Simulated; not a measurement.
```
CELL_PARAMETERS angstrom
0.00000 0.00000 3.18700
3.18700 -3.18700 0.00000
3.18700 3.18700 0.00000
ATOMIC_POSITIONS crystal
Ta 0.50000 0.00000 0.47781
Ta 0.50000 0.50000 0.97781
Ru 0.00000 0.00000 0.00000
Ru 0.00000 0.50000 0.50000
```

Space group Amm2; changed on purpose from its base cell (all Ta atoms moved -0.100 Å, as atom 1 along Cartesian [1 1 0]); not relaxed (largest force 0.4 eV/Å); computed pressure about −10 GPa in this cell; computed without spin polarisation.

Level of theory: DFT PBEsol, scalar-relativistic, plane waves, PAW.

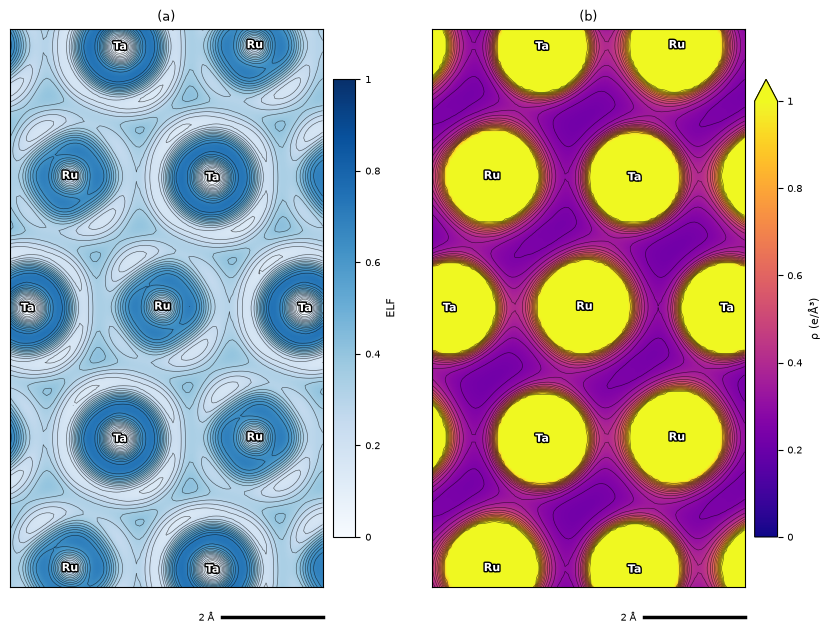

TaRu. (a) ELF; (b) valence charge density (pseudo) on the (111) plane of the conventional cell.

The density is the valence pseudo-density of a PAW calculation; it isn't the true density close to the nuclei.

Question: What does the map show?

Answer:
- Atoms in the plane: Ta and Ru.
- Ta–Ru (2.68 Å): ρ at the midpoint is about 0.41 e/Å³; the ELF is about 0.30 at the midpoint.
- Ta–Ru (2.76 Å): ρ at the midpoint is about 0.35 e/Å³; the ELF is about 0.30 at the midpoint.
- Ta–Ru (2.84 Å): ρ at the midpoint is about 0.3 e/Å³; the ELF is about 0.30 at the midpoint; no localised pair shows between them.
- Between the atoms the lowest density in this plane is 0.22 e/Å³.
- The features right at Ta and Ru lie inside the PAW spheres, where the map follows smoothed inner orbitals and isn't to be read closely.

Cost: the PBEsol single point behind this (2 atoms in its input) took 52 s of wall time on one thread of Arm Neoverse V1, with a peak memory of 0.64 GiB. The command was `dft run input.yaml --threads 1 --pin off --max-ram 2560MiB --backend cpu --events-out ev --progress --plain --runs-dir out`. The host was shared, and the program was a development build.
